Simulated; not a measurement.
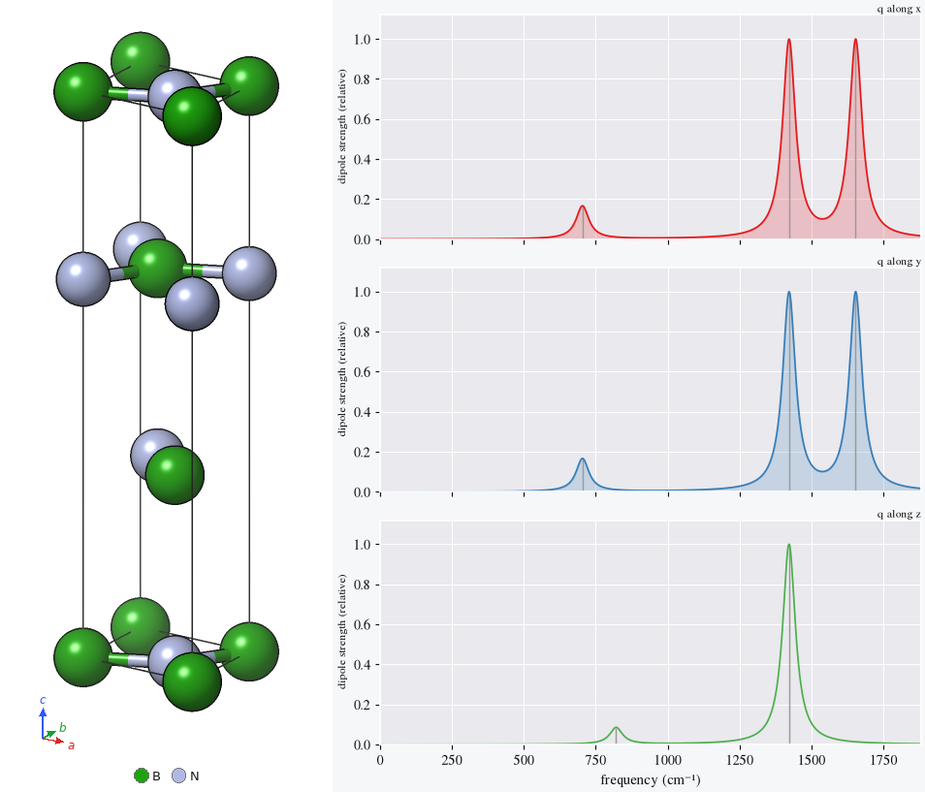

Method: optical phonons of an insulator on the approach to the zone centre along x, y and z with the field of polar modes, imaginary frequencies are negative; plane waves with PAW datasets. Level: LDA, no spin polarisation.

- wave cutoff: 420 eV
- k mesh: 12×12×12
- occupations: fixed
- pressure: 9 GPa

Starting cell:
```
CELL_PARAMETERS angstrom
1.23634 0.71380 2.81713
-1.23634 0.71380 2.81713
0.00000 -1.42761 2.81713
ATOMIC_POSITIONS crystal
B 0.00050 0.00050 0.00050
N 0.33194 0.33194 0.33194
```

Caption: Polar optical modes, transverse and longitudinal, for each direction of approach to the zone centre for BN, space group R3m (No. 160). Lines are broadened by Lorentzians of 54 cm⁻¹ full width; each panel is scaled to its strongest line. The conventional cell is drawn beside the plot.

Along x the polar lines lie at 704.2, 1422.1, 1653.6 cm⁻¹; along y the polar lines lie at 704.2, 1422.1, 1653.6 cm⁻¹; along z the polar lines lie at 821.2, 1422.1 cm⁻¹ (lines above 2 % of the strongest).

Timing: the LDA phonon run behind this took 73 s on one thread of AMD EPYC 7R43 (Zen 3), with a peak memory of 0.51 GiB. Launch command: `dft run input.yaml --threads 1 --pin off --max-ram 3072MiB --backend cpu --events-out ev --progress --plain --runs-dir out`. The host was shared with other jobs. The program was a development build.
